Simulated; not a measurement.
Single-point calculation, with input and output: Mo$_{32}$N$_{15}$O (part 2 of 2)

The same run, continued: Mo$_{32}$N$_{15}$O (defect cell, 48 atoms in the cell); DFT PBE, scalar-relativistic, plane waves, PAW, spin-polarised; cutoff 420 eV, 2×1×1 k-mesh, Gaussian smearing of 0.05 eV, collinear spins. The structure derives from a Materials Project entry.

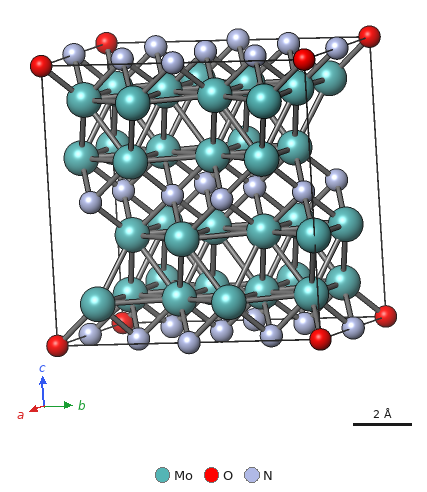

The structure (ball-and-stick view of the cell of the calculation, seen slightly off an axis).

## What the program printed, continued
```
  k-point 1 ↑: bands = ["-40.6955", "-40.6832", "-40.6700", "-40.6666", "-40.6338", "-40.6256", "-40.6158", "-40.6105", "-40.6071", "-40.6062", ... 73 levels left out ..., "-14.5908", "-14.5865", "-14.5792", "-14.5756", "-14.5744", "-14.5687", "-14.5641", "-14.5577", "-14.5505", "-14.5419", "-14.5342", "-14.5289", "-14.5272", "-14.5194", "-14.5161", "-14.5120", "-14.5108", "-14.4955", "-14.4885", "-14.4786", "-14.4710", "-14.4655", "-14.4606", "-14.4532", "-14.4489", "-14.4473", "-14.4389", "-14.4352", "-14.4335",
      "-14.4317", "-14.4276", "-14.4262", "-14.4144", "-14.4052", "-14.3968", "-14.3961", "-14.3820", "-14.3785", "-14.3755", "-14.3629", "-14.3520", "-14.3495", "-14.3418", "-14.2931", "-14.2876", "-0.1980", "4.3687", "4.4039", "4.4420", "4.5112", "4.6219", "4.6284", "4.6450", "4.6729", "4.7049", "4.7213", "4.7546", "4.8858", "4.9234", "4.9630", "4.9770", "12.8095", "12.9935", "13.0408", "13.3478", "13.3504", "13.3954", "13.4938", "13.5265",
      "13.5514", "13.6067", "13.6649", "13.7092", "13.7180", "13.7393", "13.7671", "13.7948", "13.9059", "13.9283", "13.9988", "14.0054", "14.0687", "14.0813", "14.1286", "14.1455", "14.1543", "14.1806", "14.1930", "14.2223", "14.2673", "14.3147", "14.3545", "14.3554", "14.3755", "14.4174", "14.6402", "14.6762", "14.7187", "14.9233", "14.9268", "14.9545", "15.1878", "15.2458", "15.2488", "15.2889", "15.3760", "15.3951", "15.5888", "15.6652",
      "16.9287", "16.9989", "17.0189", "17.0690", "17.2411", "17.2516", "17.2611", "17.2788", "17.3698", "17.3779", "17.4353", "17.4574", "17.5318", "17.5429", "17.5594", "17.6128", "17.6473", "17.6587", "17.7773", "17.7918", "17.8075", "17.8437", "17.8546", "17.8589", "17.8907", "17.9132", "17.9989", "18.0768", "18.1109", "18.1575", "18.2787", "18.3095", "18.3361", "18.3455", "18.3652", "18.4619", "18.5072", "18.5307", "18.5324", "18.6317",
      "18.6381", "18.7384", "18.7407", "18.8033", "18.8697", "18.8833", "18.9148", "18.9245", "19.0314", "19.0318", "19.0682", "19.1131", "19.1234", "19.1563", "19.4624", "19.6212", "19.6283", "19.6836", "19.6870", "19.7999", "19.8326", "19.8606", "19.9361", "20.0120", "20.1641", "20.1878", "20.2677", "20.2903", "20.3743", "20.4009", "20.5119", "20.5313", "20.6508", "20.7241", "20.7803", "20.8889", "20.9563", "20.9845", "21.1024", "21.1377",
      "21.1833", "21.3314", "21.3378", "21.5063", "21.6866", "21.7435", "21.9429", "21.9526", "22.0070", "22.0691", "22.1001"]
  k-point 0 ↓: bands = ["-40.7487", "-40.7201", "-40.6658", "-40.6619", "-40.6443", "-40.6391", "-40.6378", "-40.6147", "-40.5963", "-40.5924", ... 73 levels left out ..., "-14.6202", "-14.6180", "-14.6131", "-14.6032", "-14.6006", "-14.5770", "-14.5635", "-14.5575", "-14.5476", "-14.5319", "-14.5227", "-14.5094", "-14.5070", "-14.4809", "-14.4687", "-14.4622", "-14.4547", "-14.4483", "-14.4454", "-14.4401", "-14.4370", "-14.4321", "-14.4277", "-14.4147", "-14.4072", "-14.3993", "-14.3982", "-14.3929", "-14.3901",
      "-14.3788", "-14.3759", "-14.3737", "-14.3688", "-14.3520", "-14.3304", "-14.3216", "-14.3124", "-14.3032", "-14.3002", "-14.2915", "-14.2853", "-14.2639", "-14.2479", "-14.2280", "-14.2103", "-0.2111", "4.0084", "4.2127", "4.4562", "4.4757", "4.5094", "4.5728", "4.7858", "4.8133", "4.8436", "4.8541", "4.8637", "4.8894", "4.9052", "4.9194", "4.9351", "12.3908", "12.5152", "12.5836", "12.7336", "12.7992", "12.8251", "12.9263", "13.0200",
      "13.2165", "13.2523", "13.3969", "13.4441", "13.5116", "13.5213", "13.6360", "13.7122", "13.7955", "13.8350", "13.8607", "13.8890", "13.9256", "13.9332", "13.9827", "14.0015", "14.0545", "14.0916", "14.1334", "14.1801", "14.2358", "14.2754", "14.3870", "14.4469", "14.5696", "14.6730", "15.0493", "15.1181", "15.3345", "15.3908", "15.5046", "15.5533", "15.6810", "15.6942", "15.8203", "15.8394", "15.8569", "15.8785", "15.8827", "15.9160",
      "16.0425", "16.2088", "16.2203", "16.2334", "16.2409", "16.5358", "16.5993", "16.6417", "16.8556", "16.8657", "17.3112", "17.3302", "17.3593", "17.3792", "17.4329", "17.4441", "17.6194", "17.6593", "17.6741", "17.7736", "17.8064", "17.8288", "17.9605", "17.9609", "18.0173", "18.0203", "18.0531", "18.0547", "18.2024", "18.2310", "18.2839", "18.3017", "18.4713", "18.5100", "18.6143", "18.6555", "18.7441", "18.8963", "19.0231", "19.0872",
      "19.0958", "19.1520", "19.1601", "19.2077", "19.2206", "19.2255", "19.2459", "19.2483", "19.2592", "19.3131", "19.3175", "19.3628", "19.5525", "19.5699", "19.6256", "19.7103", "19.8883", "19.9502", "19.9771", "20.0603", "20.0998", "20.1085", "20.1662", "20.2399", "20.2413", "20.2585", "20.2697", "20.2945", "20.3782", "20.6574", "20.6785", "20.8178", "20.9397", "20.9423", "20.9771", "21.0149", "21.0453", "21.0940", "21.0946", "21.1072",
      "21.1398", "21.1671", "21.1726", "21.1735", "21.3448", "21.3598", "21.4383", "21.4660", "21.4701", "21.4929", "21.7928"]
  k-point 1 ↓: bands = ["-40.6955", "-40.6832", "-40.6700", "-40.6666", "-40.6338", "-40.6256", "-40.6158", "-40.6105", "-40.6071", "-40.6062", ... 73 levels left out ..., "-14.5908", "-14.5865", "-14.5792", "-14.5756", "-14.5744", "-14.5687", "-14.5641", "-14.5577", "-14.5505", "-14.5419", "-14.5342", "-14.5290", "-14.5272", "-14.5194", "-14.5161", "-14.5120", "-14.5108", "-14.4955", "-14.4885", "-14.4786", "-14.4710", "-14.4655", "-14.4606", "-14.4532", "-14.4489", "-14.4473", "-14.4389", "-14.4352", "-14.4335",
      "-14.4317", "-14.4276", "-14.4262", "-14.4144", "-14.4053", "-14.3968", "-14.3961", "-14.3820", "-14.3785", "-14.3756", "-14.3629", "-14.3520", "-14.3495", "-14.3418", "-14.2931", "-14.2876", "-0.1980", "4.3687", "4.4039", "4.4420", "4.5112", "4.6219", "4.6284", "4.6450", "4.6729", "4.7049", "4.7213", "4.7546", "4.8858", "4.9234", "4.9630", "4.9770", "12.8095", "12.9935", "13.0408", "13.3478", "13.3504", "13.3954", "13.4938", "13.5265",
      "13.5514", "13.6067", "13.6649", "13.7092", "13.7180", "13.7393", "13.7671", "13.7948", "13.9059", "13.9283", "13.9988", "14.0054", "14.0687", "14.0813", "14.1286", "14.1455", "14.1543", "14.1806", "14.1930", "14.2223", "14.2673", "14.3147", "14.3545", "14.3554", "14.3755", "14.4174", "14.6402", "14.6762", "14.7187", "14.9233", "14.9268", "14.9545", "15.1878", "15.2458", "15.2488", "15.2889", "15.3760", "15.3951", "15.5888", "15.6652",
      "16.9287", "16.9989", "17.0189", "17.0690", "17.2411", "17.2516", "17.2611", "17.2788", "17.3698", "17.3779", "17.4353", "17.4574", "17.5317", "17.5429", "17.5594", "17.6128", "17.6473", "17.6587", "17.7773", "17.7918", "17.8075", "17.8437", "17.8546", "17.8589", "17.8907", "17.9131", "17.9989", "18.0768", "18.1109", "18.1575", "18.2787", "18.3095", "18.3360", "18.3455", "18.3652", "18.4619", "18.5072", "18.5307", "18.5324", "18.6317",
      "18.6381", "18.7384", "18.7407", "18.8033", "18.8697", "18.8833", "18.9148", "18.9245", "19.0314", "19.0318", "19.0682", "19.1131", "19.1234", "19.1563", "19.4624", "19.6212", "19.6283", "19.6836", "19.6870", "19.7999", "19.8326", "19.8606", "19.9361", "20.0120", "20.1641", "20.1878", "20.2677", "20.2903", "20.3743", "20.4009", "20.5119", "20.5313", "20.6508", "20.7241", "20.7802", "20.8889", "20.9563", "20.9845", "21.1024", "21.1377",
      "21.1833", "21.3314", "21.3378", "21.5063", "21.6866", "21.7435", "21.9429", "21.9526", "22.0070", "22.0691", "22.1001"]
--- Löwdin populations: 48 sites ---
  site symbol       q [e]    m [muB]
     0     Mo     13.6097     0.0000
     1     Mo     13.6114    -0.0000
     2     Mo     13.6075    -0.0000
     3     Mo     13.6215    -0.0000
     4     Mo     13.6018    -0.0000
     5     Mo     13.5978    -0.0000
     6     Mo     13.6086    -0.0000
     7     Mo     13.6103    -0.0000
     8     Mo     13.6004     0.0000
     9     Mo     13.6033     0.0000
    10     Mo     13.6015    -0.0000
    11     Mo     13.6131    -0.0000
    12     Mo     13.6077    -0.0000
    13     Mo     13.6085    -0.0000
    14     Mo     13.6101    -0.0000
    15     Mo     13.6022     0.0000
    16     Mo     13.6029     0.0000
    17     Mo     13.6097     0.0000
    18     Mo     13.6085    -0.0000
    19     Mo     13.6075    -0.0000
    20     Mo     13.6131    -0.0000
    21     Mo     13.6017    -0.0000
    22     Mo     13.6027     0.0000
    23     Mo     13.5999     0.0000
    24     Mo     13.6107    -0.0000
    25     Mo     13.6091    -0.0000
    26     Mo     13.5979    -0.0000
    27     Mo     13.6016    -0.0000
    28     Mo     13.6215    -0.0000
    29     Mo     13.6075    -0.0000
    30     Mo     13.6117    -0.0000
    31     Mo     13.6097     0.0000
    32      O      6.6191    -0.0000
    33      N      5.6251    -0.0000
    34      N      5.6237    -0.0000
    35      N      5.6201    -0.0000
    36      N      5.6267     0.0000
    37      N      5.6183    -0.0000
    38      N      5.6151     0.0000
    39      N      5.6120     0.0000
    40      N      5.6191     0.0000
    41      N      5.6223     0.0000
    42      N      5.6243    -0.0000
    43      N      5.6227     0.0000
    44      N      5.6266     0.0000
    45      N      5.6119     0.0000
    46      N      5.6181    -0.0000
    47      N      5.6204    -0.0000
  spilling = 0.004997 (of n_electrons = 529.000000)
--- Band densities, each state counted as filled ---
  window                                       electrons  max residual (eV)  cut levels
  e_range: [-0.25, 0.25]             7.000000 + 7.000000             3.2e-6           0
  e_range: [-1.2, 0]               18.500000 + 18.500000             3.5e-6           0
  e_range: [0, 1.2]                17.500000 + 17.500000             1.3e-6           0
```

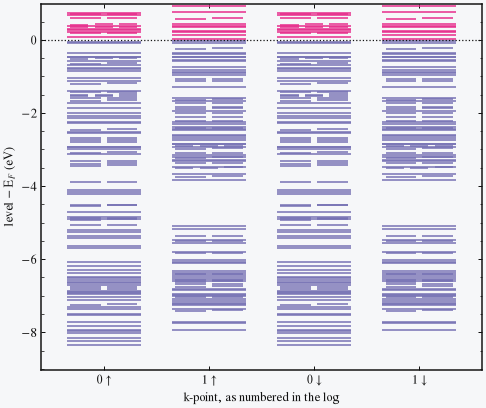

Kohn–Sham levels near the Fermi level (dotted) at the few k-points that the log prints; levels within 0.02 eV of each other stand side by side. The system is metallic on the full mesh.

This output came from the following input.

## Input
```yaml
crystal:
  lattice:
    - [2.881562, 4.991013, 0.0]
    - [-8.644687, 4.991013, -1.0e-06]
    - [0.0, 1.663671, 10.004192]
  atoms:
    - { symbol: Mo, position: [0.9091842007, 0.9738803227, 0.3646494361] }
    - { symbol: Mo, position: [0.4160779329, 0.9730653054, 0.364013016] }
    - { symbol: Mo, position: [0.6555435979, 0.7215816831, 0.3643134241] }
    - { symbol: Mo, position: [0.5365421052, 0.8474573132, 0.8644477665] }
    - { symbol: Mo, position: [0.1652974489, 0.7246259108, 0.3624229623] }
    - { symbol: Mo, position: [0.0385579296, 0.8475315853, 0.8581234739] }
    - { symbol: Mo, position: [0.4137127177, 0.4730754665, 0.3649405626] }
    - { symbol: Mo, position: [0.2885392062, 0.5998777836, 0.8644249262] }
    - { symbol: Mo, position: [0.9129981703, 0.4736888178, 0.3631916898] }
    - { symbol: Mo, position: [0.7842284062, 0.5979950147, 0.8646725842] }
    - { symbol: Mo, position: [0.1638710912, 0.2253532064, 0.3635111609] }
    - { symbol: Mo, position: [0.0387859727, 0.3493495905, 0.8627402815] }
    - { symbol: Mo, position: [0.6617913989, 0.223342179, 0.3637615791] }
    - { symbol: Mo, position: [0.5352181004, 0.3469941361, 0.8661445126] }
    - { symbol: Mo, position: [0.7805360078, 0.0997471333, 0.8587992907] }
    - { symbol: Mo, position: [0.2986176338, 0.1004303808, 0.8599693353] }
    - { symbol: Mo, position: [0.7018200798, 0.8995587686, 0.1403344172] }
    - { symbol: Mo, position: [0.2197645716, 0.9001593767, 0.1416305104] }
    - { symbol: Mo, position: [0.4653858497, 0.6530147407, 0.1341366942] }
    - { symbol: Mo, position: [0.3386478762, 0.7765001281, 0.6366911924] }
    - { symbol: Mo, position: [0.9613762667, 0.6505887941, 0.1376992873] }
    - { symbol: Mo, position: [0.8363979142, 0.7745878035, 0.636812832] }
    - { symbol: Mo, position: [0.2158012602, 0.4019188652, 0.1356627833] }
    - { symbol: Mo, position: [0.086879875, 0.5261058176, 0.637227692] }
    - { symbol: Mo, position: [0.7113343655, 0.4000220412, 0.136041183] }
    - { symbol: Mo, position: [0.5864866034, 0.5268116731, 0.6354694293] }
    - { symbol: Mo, position: [0.9615413332, 0.1523213193, 0.1422069085] }
    - { symbol: Mo, position: [0.8345538335, 0.2751952813, 0.6379167361] }
    - { symbol: Mo, position: [0.4636874568, 0.1523849955, 0.1360289657] }
    - { symbol: Mo, position: [0.3444079287, 0.2781840944, 0.6361404754] }
    - { symbol: Mo, position: [0.5844404921, 0.0267922699, 0.6364007893] }
    - { symbol: Mo, position: [0.0908721327, 0.0258746678, 0.6357348375] }
    - { symbol: O, position: [0.0006237447, -0.0001112141, 0.0001542184] }
    - { symbol: "N", position: [0.5003046731, -7.0847e-06, 0.0001420179] }
    - { symbol: "N", position: [0.7573124577, 0.7525162693, -0.0009590412] }
    - { symbol: "N", position: [0.6264315571, 0.8737695078, 0.4996128504] }
    - { symbol: "N", position: [0.2434704675, 0.7525486054, 0.0010110832] }
    - { symbol: "N", position: [0.1228671205, 0.8736118351, 0.5009060149] }
    - { symbol: "N", position: [0.4999954795, 0.4999743586, 0.0002089346] }
    - { symbol: "N", position: [0.3714042901, 0.6245119296, 0.5015762935] }
    - { symbol: "N", position: [-5.56862e-05, 0.4999927844, 0.0002347728] }
    - { symbol: "N", position: [0.8774573923, 0.6247014672, 0.4998257727] }
    - { symbol: "N", position: [0.2430134832, 0.2473808237, 0.0013410012] }
    - { symbol: "N", position: [0.1225941623, 0.3751253386, 0.5005964361] }
    - { symbol: "N", position: [0.7567048806, 0.2474479908, -0.0006179096] }
    - { symbol: "N", position: [0.6284300386, 0.3753588805, 0.4989341793] }
    - { symbol: "N", position: [0.8777028692, 0.126205454, 0.4993988578] }
    - { symbol: "N", position: [0.3738217239, 0.1260459906, 0.5007888883] }
magnetization:
  spin_polarized: true
basis:
  ecutwfc: 420
  fft_grid_basis: typed
kpoints:
  mp_grid: { grid: [2, 1, 1] }
hamiltonian:
  xc: pbe
  pseudopotentials: { kind: paw }
scf:
  occupations: { method: gaussian, width: 0.05 }
  n_extra_bands: 18
output:
  forces: true
  stress: false
  eigenvalues: true
  bader: false
  write_density: false
  volumetric_format: npy
  populations: true
  band_densities:
    - { e_range: [-0.25, 0.25] }
    - { e_range: [-1.2, 0.0] }
    - { e_range: [0.0, 1.2] }
  dos:
    e_range: [-30, 8]
    de: 0.02
    method: { smearing: { sigma: 0.03, scheme: gaussian } }
    projected: { site_lists: { Mo: [Mo], "N": ["N"], O: [O] } }
checkpoint:
  read: start.run
  write: ck
  compress: false
  write_wavefunctions: false
  write_every: 100000
```

Run as:
```bash
dft run input.yaml --threads 8 --pin off --max-ram 16384MiB --backend cpu --events-out ev --progress --plain --runs-dir out
```

## Results in brief

| quantity | value |
| --- | --- |
| outcome | converged |
| electrons treated | 529 |
| free energy | −164929.6973 eV |
| Fermi energy | 20.752 eV |
| gap on the k-point mesh | none (metallic) |
| net moment of the cell | 0.00 μB |
| integrated absolute moment | 0.00 μB |
| largest force (length of the vector) | 0.022 eV/Å |
| hardware | 8 threads of Intel Xeon @ 2.50GHz (Skylake/Cascade Lake), 32 GiB of memory available, shared host |
| wall time | 66 s (CPU time 8.2 min) |
| peak memory | 4.9 GiB |

The program warns: no lower state was ruled out. The k-point mesh may be coarse for a cell of this size, so the results may not be converged.
